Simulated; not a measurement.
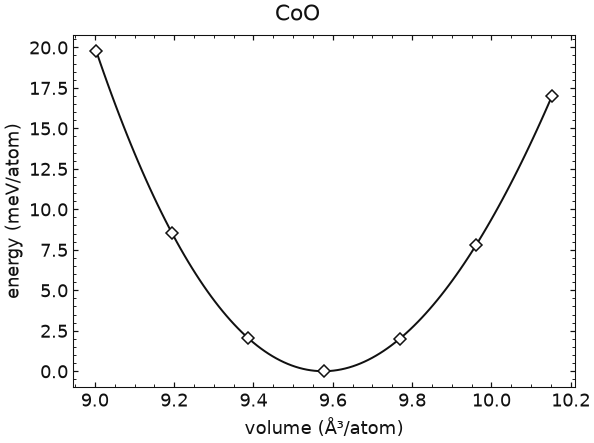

The picture above shows the energy against volume for CoO, space group R-3m (No. 166).

Starting cell:
```xyz
2
Lattice="1.5055 0.8692 2.4399 -1.5055 0.8692 2.4399 0.0000 -1.7384 2.4399" Properties=species:S:1:pos:R:3 pbc="T T T"
Co    0.0000    0.0000    0.0000
O     0.0000    0.0000    3.6599
```

Calculation: plane-wave DFT, collinear spins; energies at scaled volumes of the given cell, shape and fractions fixed, counted from the fit's minimum, third-order Birch-Murnaghan fit. Level: PBE, collinear spin.

- k mesh: 11×11×11
- occupations: Fermi–Dirac
- smearing width: 0.05 eV
- potentials: built-in PAW
- wave cutoff: 420 eV
- density cutoff: 1680 eV

From this curve and the settings, what does the calculation give for the pressure at the same points?

The pressure falls from 11.44 GPa at volume 9.00 Å³/atom to −9.10 GPa at 10.15 Å³/atom, and changes sign near 9.58 Å³/atom.

```tsv
volume (Å³/atom)	pressure (GPa)
9.00	11.44
9.20	7.40
9.39	3.49
9.58	-0.04
9.77	-3.28
9.96	-6.30
10.15	-9.10
```

Caveats: the atomic fractions, and in a volume scan the shape, are frozen while scaling, which makes layered, chain and framework solids too stiff.

A run of the PBE equation of state behind this (2 atoms in its input) took 87 s on one thread of Intel Xeon at 2.3 GHz. The host was shared, and the program was a development build.
